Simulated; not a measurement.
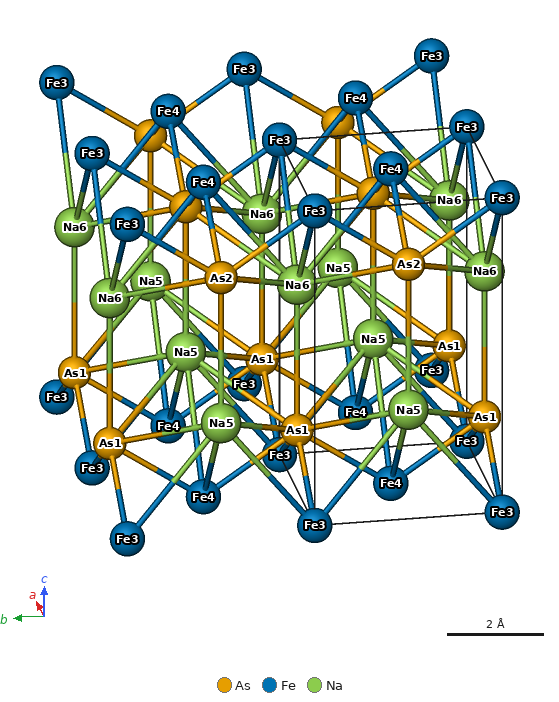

The input geometry (ball-and-stick view of the cell of the calculation, repeated 2 × 2 × 1, seen at an oblique angle; atoms are numbered from 1 in the order of the input). An atom can appear more than once, as a periodic image.

# Run report: NaFeAs, geometry relaxation (part 1 of 2)

The run: geometry relaxation of NaFeAs (P4/nmm, 6 atoms in the cell). Method and program: DFT PBE, scalar-relativistic, plane waves, PAW, spin-polarised.

The structure derives from a Materials Project entry. It belongs to a series of runs on one base structure; here: volume × 1.040. Figures and captions count atoms from 1; the log counts them from 0 in places.

Input:
```yaml
crystal:
  lattice:
    - [3.993751535, 0.0, 0.0]
    - [0.0, 3.993751535, 0.0]
    - [0.0, 0.0, 7.1157804197]
  atoms:
    - { symbol: As, position: [0.5, 0.0, 0.1905175699] }
    - { symbol: As, position: [0.0, 0.5, 0.8094824301] }
    - { symbol: Fe, position: [0.0, 0.0, 0.0], spin: 2.01 }
    - { symbol: Fe, position: [0.5, 0.5, 0.0], spin: -2.01 }
    - { symbol: Na, position: [0.0, 0.5, 0.3469674938] }
    - { symbol: Na, position: [0.5, 0.0, 0.6530325062] }
basis:
  ecutwfc: 420
  ecutrho_ratio: 4
kpoints:
  mp_grid: { grid: [8, 8, 4] }
hamiltonian:
  xc: pbe
scf:
  occupations: { method: gaussian, width: 0.05 }
output:
  forces: true
  stress: true
  eigenvalues: true
  populations: true
  write_density: true
  write_potential: true
  elf: true
  volumetric_format: npy
magnetization:
  spin_polarized: true
relax:
  f_tol: 0.01
  max_steps: 40
  cell: { stress_tol: 0.1, fix: [volume] }
```

Run as:
```bash
dft run input.yaml --threads 4 --pin off --max-ram 7168MiB --backend cpu --events-out ev --progress --plain --runs-dir out
```

Output:
```
Engine: dft, aarch64-unknown-linux-gnu
Pseudopotentials: kind: paw
Pseudopotential: As, paw, valence charge 15, recommended cutoff 420 eV (normal), As.paw
Pseudopotential: Fe, paw, valence charge 16, recommended cutoff 420 eV (normal), Fe.paw
Pseudopotential: Na, paw, valence charge 9, recommended cutoff 420 eV (normal), Na.paw
Functional definition: PBE
  parameter kappa = 0.804
  parameter beta = 0.06672455060314922
  exchange = pbe_x(kappa = kappa, mu = beta*pi^2/3)
  correlation = pbe_c(beta = beta)
Crystal: 6 atoms, lattice volume = 113.497 Å³
Basis set: ecut = 420 eV, 2215 PW (Γ), exchange–correlation on 54×54×96 points (8 copies of the dense FFT grid, shifted against one another)
Bands: 51, of which v1, the nominal top of the filled ones, is band 40 counted from 1 (39 counted from 0)
Symmetry: 8 space group operations
Space group: P-4m2 (ITA 115), of the structure as read, at distance tolerance 4.8e-5 Å
Magnetic group: BNS 129.418 (UNI 1078), of the structure as read, at distance tolerance 4.8e-5 Å
k-points: 45 of 256 (time reversal used)
Non-local potential: As, projectors of the file, l = 0: 2, l = 1: 2, l = 2: 3, l = 3: 1
Non-local potential: Fe, projectors of the file, l = 0: 3, l = 1: 2, l = 2: 3, l = 3: 1
Non-local potential: Na, projectors of the file, l = 0: 3, l = 1: 2, l = 2: 1
PAW form: soft (Blöchl's): semilocal exchange-correlation on the pseudo side does not see the compensation charge
PAW one-centre angular grid: As, 590 points (default); XC on 64 Gauss nodes
PAW one-centre angular grid: Fe, 590 points (default); XC on 64 Gauss nodes
PAW one-centre angular grid: Na, 110 points (default); XC on 64 Gauss nodes
Initial density: superposition of atomic densities (chi_scale 0.1, normalization cell, long waves kept (reshape's long-wave potential 0.16 eV rms))
Starting moments: Σ|m| = 4.02 μB on 2 of 6 sites
Starting magnetic order: antiferromagnet; an inversion exchanges its spin sublattices: spin-degenerate at every k-point
Initial wavefunctions: pseudopotential atomic-orbital guess
Functional: x = pbe(κ = 0.804, μ = 0.2195149727645171), c = pbe(β = 0.06672455060314922)
SCF iter   1: F=—  HF=-21645.979654 eV  |F-HF|=—  |Δ(HF+E_count)|=         —  Δρ=2.67e-2 (↑2.67e-2 ↓2.67e-2)  dr2=3.06e0  dr2_m=1.09e-1  M=0.000 μB ∫|m|=4.277 μB  β_m=0.30  ethr=3.10e-3  ⟨swp⟩=5.8  Hψ=15415  notcnv=0  defer=20
Mixer restart at iter 1: flushing history
preconditioner: auto → Kerker (q_TF=auto, 2.574 Å⁻¹)  [metal: Δε(μ)=0.012 eV  Ē_g=7.165 eV  σ=0.050 eV  W_gap=0.13  n_scr=36 (ndim 8)  ℏωp=18.4 eV  f_vac=0.045  D(μ)=5.35/eV (n_scr^D=46)]
spin=Collinear: Kerker preconditioning applied to the charge; magnetization (m = ρ↑ − ρ↓) channel mixes plain (no charge-response kernel on spin).
SCF iter   2: F=—  HF=-21646.873107 eV  |F-HF|=—  |Δ(HF+E_count)|=   8.93e-1  Δρ=1.88e-2 (↑1.88e-2 ↓1.88e-2)  dr2=1.87e0  dr2_m=4.37e-2  M=0.000 μB ∫|m|=4.269 μB  β_m=0.61  ethr=3.10e-3  ⟨swp⟩=2.0  Hψ=5840  notcnv=0  defer=424
SCF iter   3: F=—  HF=-21647.900255 eV  |F-HF|=—  |Δ(HF+E_count)|=    1.03e0  Δρ=7.67e-3 (↑7.67e-3 ↓7.66e-3)  dr2=7.25e-1  dr2_m=2.97e-3  M=0.000 μB ∫|m|=4.219 μB  β_m=0.72  ethr=2.34e-3  ⟨swp⟩=2.8  Hψ=6950  notcnv=0  defer=424
SCF iter   4: F=—  HF=-21647.778595 eV  |F-HF|=—  |Δ(HF+E_count)|=   1.22e-1  Δρ=8.46e-3 (↑8.42e-3 ↓8.46e-3)  dr2=2.33e-1  dr2_m=8.33e-3  M=0.000 μB ∫|m|=4.180 μB  β_m=0.67  ethr=9.06e-4  ⟨swp⟩=3.0  Hψ=7304  notcnv=0  defer=444
SCF iter   5: F=—  HF=-21647.819917 eV  |F-HF|=—  |Δ(HF+E_count)|=         —  Δρ=2.03e-3 (↑2.03e-3 ↓2.02e-3)  dr2=6.35e-2  dr2_m=3.34e-4  M=0.000 μB ∫|m|=4.192 μB  β_m=0.67  ethr=2.91e-4  ⟨swp⟩=3.0  Hψ=8670  notcnv=0  defer=444
Mixer restart at iter 5: flushing history
SCF iter   6: F=—  HF=-21647.824116 eV  |F-HF|=—  |Δ(HF+E_count)|=         —  Δρ=1.68e-3 (↑1.68e-3 ↓1.66e-3)  dr2=2.67e-2  dr2_m=1.32e-3  M=0.000 μB ∫|m|=4.232 μB  β_m=0.67  ethr=7.94e-5  ⟨swp⟩=2.0  Hψ=7992  notcnv=0  defer=448
Mixer restart at iter 6: flushing history
SCF iter   7: F=—  HF=-21647.826038 eV  |F-HF|=—  |Δ(HF+E_count)|=   1.92e-3  Δρ=1.69e-3 (↑1.65e-3 ↓1.69e-3)  dr2=1.36e-2  dr2_m=2.19e-3  M=0.000 μB ∫|m|=4.271 μB  β_m=0.52  ethr=3.33e-5  ⟨swp⟩=2.0  Hψ=4787  notcnv=0  defer=448
SCF iter   8: F=—  HF=-21647.826905 eV  |F-HF|=—  |Δ(HF+E_count)|=   8.67e-4  Δρ=8.74e-4 (↑8.74e-4 ↓7.31e-4)  dr2=5.12e-3  dr2_m=4.28e-4  M=-0.000 μB ∫|m|=4.300 μB  β_m=0.67  ethr=1.70e-5  ⟨swp⟩=2.0  Hψ=6455  notcnv=0  defer=448
SCF iter   9: F=—  HF=-21647.826001 eV  |F-HF|=—  |Δ(HF+E_count)|=   9.04e-4  Δρ=3.00e-4 (↑2.75e-4 ↓3.00e-4)  dr2=5.14e-4  dr2_m=4.26e-6  M=0.001 μB ∫|m|=4.346 μB  β_m=0.71  ethr=6.40e-6  ⟨swp⟩=2.0  Hψ=7648  notcnv=0  defer=444
SCF iter  10: F=—  HF=-21647.826119 eV  |F-HF|=—  |Δ(HF+E_count)|=   1.18e-4  Δρ=2.86e-4 (↑1.36e-4 ↓2.86e-4)  dr2=3.30e-4  dr2_m=1.23e-5  M=-0.000 μB ∫|m|=4.344 μB  β_m=0.79  ethr=6.42e-7  ⟨swp⟩=2.0  Hψ=5701  notcnv=0  defer=444
SCF iter  11: F=—  HF=-21647.826128 eV  |F-HF|=—  |Δ(HF+E_count)|=   9.33e-6  Δρ=2.79e-4 (↑2.79e-4 ↓1.30e-4)  dr2=2.53e-4  dr2_m=8.43e-6  M=0.001 μB ∫|m|=4.344 μB  β_m=0.74  ethr=4.12e-7  ⟨swp⟩=2.0  Hψ=7690  notcnv=0  defer=444
SCF iter  12: F=—  HF=-21647.826110 eV  |F-HF|=—  |Δ(HF+E_count)|=   1.83e-5  Δρ=9.89e-5 (↑9.89e-5 ↓4.21e-5)  dr2=2.64e-5  dr2_m=2.03e-6  M=0.000 μB ∫|m|=4.346 μB  β_m=0.87  ethr=3.17e-7  ⟨swp⟩=2.0  Hψ=5322  notcnv=0  defer=444
SCF iter  13: F=—  HF=-21647.826118 eV  |F-HF|=—  |Δ(HF+E_count)|=   8.01e-6  Δρ=2.56e-5 (↑2.56e-5 ↓2.24e-5)  dr2=2.05e-6  dr2_m=5.34e-8  M=0.000 μB ∫|m|=4.347 μB  β_m=0.79  ethr=3.30e-8  ⟨swp⟩=2.0  Hψ=5570  notcnv=0  defer=444
SCF iter  14: F=—  HF=-21647.826118 eV  |F-HF|=—  |Δ(HF+E_count)|=   2.81e-7  Δρ=2.17e-5 (↑2.01e-5 ↓2.17e-5)  dr2=1.27e-6  dr2_m=3.60e-8  M=0.000 μB ∫|m|=4.347 μB  β_m=0.67  ethr=2.56e-9  ⟨swp⟩=2.0  Hψ=8162  notcnv=0  defer=444
SCF iter  15: F=—  HF=-21647.826118 eV  |F-HF|=—  |Δ(HF+E_count)|=   2.86e-8  Δρ=1.13e-5 (↑1.13e-5 ↓1.02e-5)  dr2=3.67e-7  dr2_m=2.07e-8  M=-0.000 μB ∫|m|=4.347 μB  β_m=0.83  ethr=1.58e-9  ⟨swp⟩=2.0  Hψ=5162  notcnv=0  defer=444
SCF iter  16: F=—  HF=-21647.826118 eV  |F-HF|=—  |Δ(HF+E_count)|=   1.62e-8  Δρ=3.17e-6 (↑3.17e-6 ↓2.36e-6)  dr2=2.55e-8  dr2_m=1.67e-9  M=-0.000 μB ∫|m|=4.347 μB  β_m=0.80  ethr=4.59e-10  ⟨swp⟩=2.1  Hψ=5661  notcnv=0  defer=444
SCF iter  17: F=—  HF=-21647.826118 eV  |F-HF|=—  |Δ(HF+E_count)|=   2.50e-9  Δρ=2.68e-6 (↑2.08e-6 ↓2.68e-6)  dr2=2.09e-8  dr2_m=1.06e-9  M=-0.000 μB ∫|m|=4.347 μB  β_m=0.90  ethr=3.18e-11  ⟨swp⟩=2.0  Hψ=8132  notcnv=0  defer=444
SCF iter  18: F=—  HF=-21647.826118 eV  |F-HF|=—  |Δ(HF+E_count)|=   3.05e-9  Δρ=2.11e-6 (↑2.11e-6 ↓1.88e-6)  dr2=1.58e-8  dr2_m=5.43e-10  M=0.000 μB ∫|m|=4.347 μB  β_m=0.95  ethr=2.61e-11  ⟨swp⟩=1.2  Hψ=4607  notcnv=0  defer=444
SCF iter  19: F=-21647.826118 eV  HF=-21647.826118 eV  |F-HF|=2.96e-9  |Δ(HF+E_count)|=  1.24e-10  Δρ=9.09e-7 (↑9.09e-7 ↓6.85e-7)  dr2=2.85e-9  dr2_m=1.92e-11  M=-0.000 μB ∫|m|=4.347 μB  ethr=1.97e-11  ⟨swp⟩=11.5  Hψ=27776  notcnv=0
SCF 1 converged in 19 iterations: F = -21647.826118 eV  dr2 = 2.85e-9
  greatest PAW one-centre occupation: 1.002 electrons in one spin orbital (limit 2), on the Fe atom at site 3 (counted from 0), in its partial waves of l = 1
relax step   1: F+E_penalty+E_count = -21647.82611780 eV  Δ(F+E_penalty+E_count) = +0.000e0 eV  max|allowed force component| = 8.663e-2 eV/Å  Δτ_max = 0.0000 Å  P = -1.690 GPa  Ω = 113.497 Å³  fix = [volume]  reactions: volume -1.690 GPa  (19 SCF iters, dr2 threshold 1.00e-7 eV, accepted)
Initial density: handed on by an earlier stage of this run
Starting moments: Σ|m| = 4.02 μB on 2 of 6 sites; this step starts from the density that it was given
Initial wavefunctions: those handed on with the density
iter 1 solved again at ethr=4.78e-7 eV; its pass at ethr=3.10e-3 eV (dr2=3.83e-4 eV) is discarded
SCF iter   1: F=—  HF=-21647.827707 eV  |F-HF|=—  |Δ(HF+E_count)|=         —  Δρ=7.93e-4 (↑7.92e-4 ↓7.93e-4)  dr2=4.04e-4  dr2_m=5.08e-4  M=-0.000 μB ∫|m|=4.320 μB  β_m=0.65  ethr=4.78e-7  ⟨swp⟩=2.3  Hψ=19405  notcnv=0
preconditioner: auto → Kerker (q_TF=auto, 1.946 Å⁻¹)  [metal: Δε(μ)=0.007 eV  Ē_g=7.368 eV  σ=0.050 eV  W_gap=0.08  n_scr=16 (ndim 8)  ℏωp=18.4 eV  f_vac=0.128  D(μ)=3.75/eV (n_scr^D=36)]
spin=Collinear: Kerker preconditioning applied to the charge; magnetization (m = ρ↑ − ρ↓) channel mixes plain (no charge-response kernel on spin).
SCF iter   2: F=—  HF=-21647.827505 eV  |F-HF|=—  |Δ(HF+E_count)|=   2.02e-4  Δρ=3.27e-4 (↑3.27e-4 ↓3.27e-4)  dr2=1.69e-4  dr2_m=5.84e-5  M=-0.000 μB ∫|m|=4.319 μB  β_m=0.56  ethr=4.78e-7  ⟨swp⟩=2.0  Hψ=8040  notcnv=0
SCF iter   3: F=—  HF=-21647.827615 eV  |F-HF|=—  |Δ(HF+E_count)|=   1.10e-4  Δρ=3.62e-4 (↑3.62e-4 ↓3.62e-4)  dr2=5.05e-5  dr2_m=1.28e-4  M=-0.000 μB ∫|m|=4.311 μB  β_m=0.63  ethr=2.12e-7  ⟨swp⟩=2.0  Hψ=8043  notcnv=0
SCF iter   4: F=—  HF=-21647.827655 eV  |F-HF|=—  |Δ(HF+E_count)|=   3.98e-5  Δρ=1.25e-4 (↑1.25e-4 ↓1.25e-4)  dr2=5.28e-5  dr2_m=1.23e-5  M=-0.000 μB ∫|m|=4.303 μB  β_m=0.89  ethr=6.32e-8  ⟨swp⟩=2.0  Hψ=6048  notcnv=0
SCF iter   5: F=—  HF=-21647.827650 eV  |F-HF|=—  |Δ(HF+E_count)|=   4.09e-6  Δρ=5.37e-5 (↑5.36e-5 ↓5.37e-5)  dr2=8.29e-6  dr2_m=1.01e-7  M=0.000 μB ∫|m|=4.294 μB  β_m=0.90  ethr=6.32e-8  ⟨swp⟩=2.1  Hψ=8036  notcnv=0
SCF iter   6: F=—  HF=-21647.827657 eV  |F-HF|=—  |Δ(HF+E_count)|=   6.42e-6  Δρ=2.61e-5 (↑2.61e-5 ↓2.61e-5)  dr2=2.43e-6  dr2_m=1.36e-7  M=0.000 μB ∫|m|=4.296 μB  β_m=0.79  ethr=1.04e-8  ⟨swp⟩=2.0  Hψ=7300  notcnv=0
SCF iter   7: F=—  HF=-21647.827659 eV  |F-HF|=—  |Δ(HF+E_count)|=   1.75e-6  Δρ=4.52e-6 (↑4.52e-6 ↓4.47e-6)  dr2=1.40e-7  dr2_m=9.93e-9  M=-0.000 μB ∫|m|=4.298 μB  β_m=0.90  ethr=3.03e-9  ⟨swp⟩=2.0  Hψ=8030  notcnv=0
SCF iter   8: F=-21647.827658 eV  HF=-21647.827659 eV  |F-HF|=1.86e-7  |Δ(HF+E_count)|=   4.17e-8  Δρ=6.51e-6 (↑6.51e-6 ↓5.59e-6)  dr2=1.98e-7  dr2_m=1.37e-9  M=0.000 μB ∫|m|=4.298 μB  ethr=1.75e-10  ⟨swp⟩=5.7  Hψ=25612  notcnv=0
SCF 2 converged in 8 iterations: F = -21647.827658 eV  dr2 = 1.98e-7
  greatest PAW one-centre occupation: 1.002 electrons in one spin orbital (limit 2), on the Fe atom at site 2 (counted from 0), in its partial waves of l = 1
relax step   2: F+E_penalty+E_count = -21647.82765848 eV  Δ(F+E_penalty+E_count) = -1.541e-3 eV  max|allowed force component| = 5.351e-2 eV/Å  Δτ_max = 0.0078 Å  P = -1.552 GPa  Ω = 113.497 Å³  energy of the carried Pulay correction = -9.097e-18 eV  fix = [volume]  reactions: volume -1.552 GPa  (8 SCF iters, dr2 threshold 4.69e-7 eV, accepted)
iter 1 solved again at ethr=1.19e-6 eV; its pass at ethr=3.10e-3 eV (dr2=9.53e-4 eV) is discarded
SCF iter   1: F=—  HF=-21647.828695 eV  |F-HF|=—  |Δ(HF+E_count)|=         —  Δρ=1.24e-3 (↑1.24e-3 ↓1.24e-3)  dr2=1.02e-3  dr2_m=1.26e-3  M=-0.000 μB ∫|m|=4.257 μB  β_m=0.65  ethr=1.19e-6  ⟨swp⟩=2.0  Hψ=19549  notcnv=0
preconditioner: auto → Kerker (q_TF=auto, 1.945 Å⁻¹)  [metal: Δε(μ)=0.007 eV  Ē_g=7.379 eV  σ=0.050 eV  W_gap=0.08  n_scr=16 (ndim 8)  ℏωp=18.4 eV  f_vac=0.131  D(μ)=3.60/eV (n_scr^D=28)]
spin=Collinear: Kerker preconditioning applied to the charge; magnetization (m = ρ↑ − ρ↓) channel mixes plain (no charge-response kernel on spin).
SCF iter   2: F=—  HF=-21647.828172 eV  |F-HF|=—  |Δ(HF+E_count)|=   5.23e-4  Δρ=5.16e-4 (↑5.16e-4 ↓5.15e-4)  dr2=3.70e-4  dr2_m=1.40e-4  M=-0.000 μB ∫|m|=4.255 μB  β_m=0.54  ethr=1.19e-6  ⟨swp⟩=2.0  Hψ=8464  notcnv=0
SCF iter   3: F=—  HF=-21647.828462 eV  |F-HF|=—  |Δ(HF+E_count)|=   2.90e-4  Δρ=5.87e-4 (↑5.87e-4 ↓5.87e-4)  dr2=7.95e-5  dr2_m=3.39e-4  M=-0.000 μB ∫|m|=4.241 μB  β_m=0.62  ethr=4.63e-7  ⟨swp⟩=2.0  Hψ=8387  notcnv=0
SCF iter   4: F=—  HF=-21647.828593 eV  |F-HF|=—  |Δ(HF+E_count)|=   1.31e-4  Δρ=2.20e-4 (↑2.20e-4 ↓2.20e-4)  dr2=1.35e-4  dr2_m=4.00e-5  M=-0.000 μB ∫|m|=4.228 μB  β_m=0.89  ethr=9.94e-8  ⟨swp⟩=2.0  Hψ=7568  notcnv=0
SCF iter   5: F=—  HF=-21647.828593 eV  |F-HF|=—  |Δ(HF+E_count)|=   3.26e-7  Δρ=9.66e-5 (↑9.62e-5 ↓9.66e-5)  dr2=2.63e-5  dr2_m=6.83e-7  M=0.000 μB ∫|m|=4.211 μB  β_m=0.89  ethr=9.94e-8  ⟨swp⟩=2.5  Hψ=8269  notcnv=0
SCF iter   6: F=—  HF=-21647.828608 eV  |F-HF|=—  |Δ(HF+E_count)|=   1.49e-5  Δρ=4.52e-5 (↑4.52e-5 ↓4.52e-5)  dr2=7.78e-6  dr2_m=2.56e-7  M=-0.000 μB ∫|m|=4.214 μB  β_m=0.78  ethr=3.29e-8  ⟨swp⟩=2.0  Hψ=7298  notcnv=0
SCF iter   7: F=—  HF=-21647.828613 eV  |F-HF|=—  |Δ(HF+E_count)|=   4.75e-6  Δρ=7.13e-6 (↑7.07e-6 ↓7.13e-6)  dr2=3.71e-7  dr2_m=1.33e-8  M=0.000 μB ∫|m|=4.218 μB  β_m=0.89  ethr=9.73e-9  ⟨swp⟩=2.0  Hψ=8028  notcnv=0
SCF iter   8: F=—  HF=-21647.828613 eV  |F-HF|=—  |Δ(HF+E_count)|=   1.25e-7  Δρ=4.75e-6 (↑4.75e-6 ↓4.62e-6)  dr2=9.18e-8  dr2_m=2.90e-9  M=-0.000 μB ∫|m|=4.218 μB  β_m=0.94  ethr=4.64e-10  ⟨swp⟩=2.0  Hψ=8210  notcnv=0
SCF iter   9: F=—  HF=-21647.828613 eV  |F-HF|=—  |Δ(HF+E_count)|=   5.53e-9  Δρ=7.02e-6 (↑7.02e-6 ↓5.88e-6)  dr2=1.82e-7  dr2_m=7.30e-9  M=0.000 μB ∫|m|=4.218 μB  β_m=0.83  ethr=1.15e-10  ⟨swp⟩=2.0  Hψ=6394  notcnv=0
SCF iter  10: F=-21647.828613 eV  HF=-21647.828613 eV  |F-HF|=7.80e-9  |Δ(HF+E_count)|=   6.45e-9  Δρ=1.55e-6 (↑8.57e-7 ↓1.55e-6)  dr2=8.00e-9  dr2_m=2.02e-10  M=-0.000 μB ∫|m|=4.218 μB  ethr=1.15e-10  ⟨swp⟩=5.3  Hψ=22617  notcnv=0
SCF 3 converged in 10 iterations: F = -21647.828613 eV  dr2 = 8.00e-9
relax step   3: F+E_penalty+E_count = -21647.82861300 eV  Δ(F+E_penalty+E_count) = -9.545e-4 eV  max|allowed force component| = 9.938e-4 eV/Å  Δτ_max = 0.0107 Å  P = -1.328 GPa  Ω = 113.497 Å³  energy of the carried Pulay correction = -9.097e-18 eV  fix = [volume]  reactions: volume -1.328 GPa  (10 SCF iters, dr2 threshold 1.79e-7 eV, accepted)
Initial wavefunctions: pseudopotential atomic-orbital guess (no wavefunctions were taken with the density)
iter 1 solved again at ethr=1.69e-7 eV; its pass at ethr=3.10e-3 eV (dr2=1.35e-4 eV) is discarded
SCF iter   1: F=—  HF=-21647.827908 eV  |F-HF|=—  |Δ(HF+E_count)|=         —  Δρ=8.83e-5 (↑8.83e-5 ↓8.83e-5)  dr2=7.83e-7  dr2_m=5.82e-7  M=-0.000 μB ∫|m|=4.218 μB  β_m=0.65  ethr=1.69e-7  ⟨swp⟩=3.0  Hψ=26359  notcnv=0
preconditioner: auto → Kerker (q_TF=auto, 1.945 Å⁻¹)  [metal: Δε(μ)=0.007 eV  Ē_g=7.374 eV  σ=0.050 eV  W_gap=0.08  n_scr=16 (ndim 8)  ℏωp=18.4 eV  f_vac=0.131  D(μ)=3.61/eV (n_scr^D=28)]
spin=Collinear: Kerker preconditioning applied to the charge; magnetization (m = ρ↑ − ρ↓) channel mixes plain (no charge-response kernel on spin).
SCF iter   2: F=—  HF=-21647.828522 eV  |F-HF|=—  |Δ(HF+E_count)|=   6.14e-4  Δρ=3.14e-5 (↑3.14e-5 ↓3.14e-5)  dr2=9.34e-8  dr2_m=7.17e-8  M=0.000 μB ∫|m|=4.218 μB  β_m=0.64  ethr=9.79e-10  ⟨swp⟩=2.0  Hψ=7658  notcnv=0
SCF iter   3: F=—  HF=-21647.828610 eV  |F-HF|=—  |Δ(HF+E_count)|=   8.75e-5  Δρ=3.07e-6 (↑3.07e-6 ↓1.94e-6)  dr2=6.22e-9  dr2_m=1.57e-9  M=0.000 μB ∫|m|=4.218 μB  β_m=0.63  ethr=1.17e-10  ⟨swp⟩=2.0  Hψ=6388  notcnv=0
SCF iter   4: F=—  HF=-21647.828609 eV  |F-HF|=—  |Δ(HF+E_count)|=   1.85e-7  Δρ=1.24e-6 (↑1.24e-6 ↓8.72e-7)  dr2=7.31e-9  dr2_m=3.15e-10  M=0.000 μB ∫|m|=4.218 μB  β_m=0.57  ethr=7.77e-12  ⟨swp⟩=2.9  Hψ=8514  notcnv=0
SCF iter   5: F=—  HF=-21647.828609 eV  |F-HF|=—  |Δ(HF+E_count)|=   1.20e-8  Δρ=8.07e-7 (↑8.07e-7 ↓6.39e-7)  dr2=3.25e-9  dr2_m=2.87e-10  M=0.000 μB ∫|m|=4.218 μB  β_m=0.79  ethr=7.77e-12  ⟨swp⟩=1.1  Hψ=4603  notcnv=0
SCF iter   6: F=—  HF=-21647.828609 eV  |F-HF|=—  |Δ(HF+E_count)|=   5.46e-9  Δρ=1.01e-6 (↑1.01e-6 ↓5.66e-7)  dr2=4.67e-10  dr2_m=5.28e-10  M=0.000 μB ∫|m|=4.218 μB  β_m=0.89  ethr=4.07e-12  ⟨swp⟩=2.0  Hψ=5748  notcnv=0
SCF iter   7: F=—  HF=-21647.828609 eV  |F-HF|=—  |Δ(HF+E_count)|=  9.09e-11  Δρ=2.98e-7 (↑2.87e-7 ↓2.98e-7)  dr2=3.60e-10  dr2_m=1.70e-11  M=0.000 μB ∫|m|=4.218 μB  β_m=0.80  ethr=1.00e-12  ⟨swp⟩=2.0  Hψ=8063  notcnv=0
SCF iter   8: F=—  HF=-21647.828609 eV  |F-HF|=—  |Δ(HF+E_count)|=  2.15e-10  Δρ=2.67e-7 (↑1.32e-7 ↓2.67e-7)  dr2=3.06e-11  dr2_m=3.41e-11  M=0.000 μB ∫|m|=4.218 μB  β_m=0.78  ethr=1.00e-12  ⟨swp⟩=2.5  Hψ=8104  notcnv=0
SCF iter   9: F=—  HF=-21647.828609 eV  |F-HF|=—  |Δ(HF+E_count)|=  2.55e-11  Δρ=5.70e-8 (↑5.70e-8 ↓5.70e-8)  dr2=5.45e-11  dr2_m=1.66e-13  M=-0.000 μB ∫|m|=4.218 μB  β_m=0.75  ethr=1.00e-12  ⟨swp⟩=1.4  Hψ=4753  notcnv=0
SCF iter  10: F=-21647.828609 eV  HF=-21647.828609 eV  |F-HF|=4.37e-11  |Δ(HF+E_count)|=  7.28e-12  Δρ=1.07e-7 (↑6.75e-8 ↓1.07e-7)  dr2=3.75e-11  dr2_m=8.61e-13  M=-0.000 μB ∫|m|=4.218 μB  ethr=1.00e-12  ⟨swp⟩=4.0  Hψ=19064  notcnv=0
SCF 4 converged in 10 iterations: F = -21647.828609 eV  dr2 = 3.75e-11
relax step   4: F+E_penalty+E_count = -21647.82860934 eV  Δ(F+E_penalty+E_count) = +3.654e-6 eV  max|allowed force component| = 9.929e-4 eV/Å  Δτ_max = 0.0000 Å  P = -1.327 GPa  Ω = 113.497 Å³  fix = [volume]  reactions: volume -1.327 GPa  stress off target by 2.09e-2 GPa on what of the cell is left free  SCF on the basis re-selected at this cell (its energy is not comparable with the rows above)  (10 SCF iters)
```

Timing: the PBE fixed-volume relaxation behind this (6 atoms in its input) took 82 s of wall time on 4 threads of Arm Neoverse V2, with a peak memory of 0.71 GiB. The host was shared with other jobs. The program was a development build.
